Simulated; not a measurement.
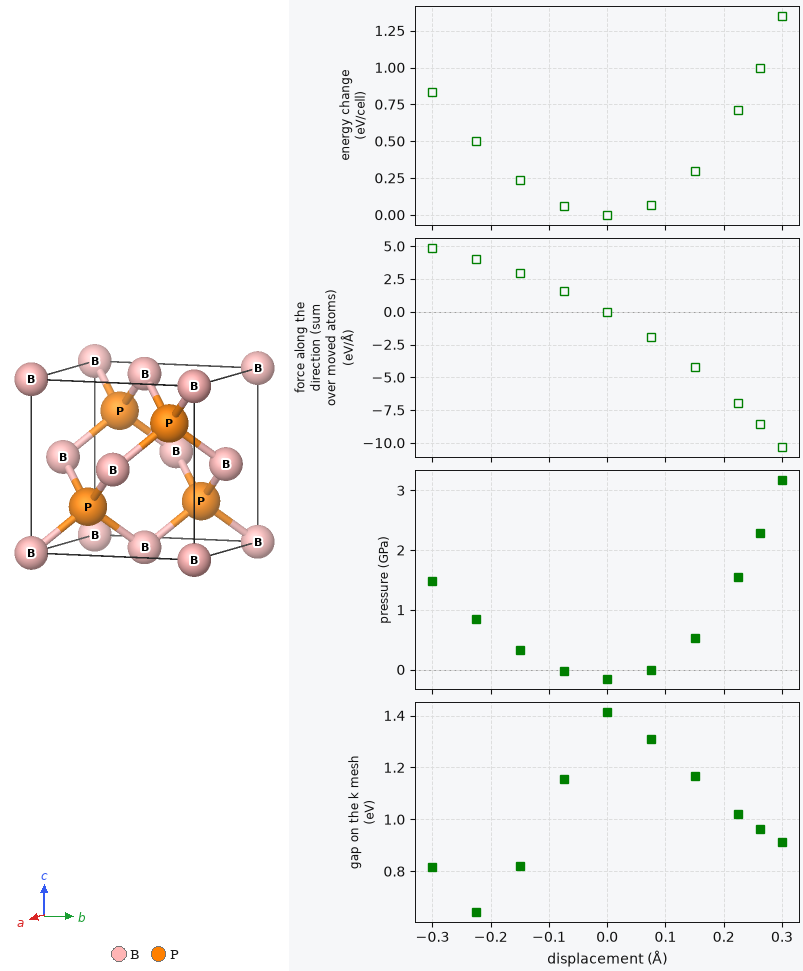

Plotted: energy change, force along the direction (sum over moved atoms), pressure and gap on the k mesh against displacement for BP, space group F-43m (No. 216). The cell is drawn beside the plot.

Structure:
```
CELL_PARAMETERS angstrom
4.53800 0.00000 0.00000
0.00000 -4.53800 0.00000
0.00000 0.00000 -4.53800
ATOMIC_POSITIONS crystal
B 0.00000 0.50000 0.50000
B 0.50000 0.00000 0.50000
B 0.50000 0.50000 0.00000
B 0.00000 0.00000 0.00000
P 0.75000 0.75000 0.75000
P 0.25000 0.25000 0.75000
P 0.25000 0.75000 0.25000
P 0.75000 0.25000 0.25000
```

Method: one atom of a crystal moved along a line, all else fixed, by plane-wave density functional theory with PAW datasets, free energies less that of the undisturbed cell, pressure positive in compression; scalar-relativistic. Level: r2SCAN, no spin polarisation.

wave cutoff 500 eV; k mesh 6×6×6; occupations Gaussian; smearing width 0.05 eV; k shift (0, 0, 0) (mesh steps); start as given; moved atom 5; direction (0.5774, 0.5774, 0.5774) (Cartesian unit vector).

**Is the given structure stable along this path?**

Yes: the energy rises on both sides of the starting structure, which is therefore a minimum along this path.

**Read off the course of the force along the direction (sum over moved atoms).**

It falls from 4.9 eV/Å at displacement −0.3000 Å to −10.3 eV/Å at 0.3000 Å, and changes sign near 0.000 Å.

**Read off the course of the pressure.**

It goes from 1.480 GPa at displacement −0.3000 Å to 3.172 GPa at 0.3000 Å, not monotonically, with a low of −0.165 GPa at 0.0000 Å, and changes sign near −0.081 Å and 0.076 Å.

**What happens to the gap?**

It stays open and runs from 0.815 eV at displacement −0.3000 Å to 0.914 eV at 0.3000 Å, with its largest value, 1.412 eV, at 0.0000 Å, with its least value, 0.644 eV, at −0.2250 Å.

**What does the calculation give for the harmonic force constant k (E = k x²/2 near the start)?**

23.4 eV/Å².

Keep in mind: reference crystal is not relaxed.

Timing: 10 of the runs behind this (r2SCAN single point; inputs of 8 atoms) took 12 to 19 s of wall time each (median 15 s), on 2 threads of Intel Xeon at 2.5 GHz (Skylake/Cascade Lake). Launch command: `dft run input.yaml --threads 2 --pin off --max-ram 5120MiB --backend cpu --events-out ev --progress --plain --runs-dir out`. The hosts were shared, and the program was a development build.
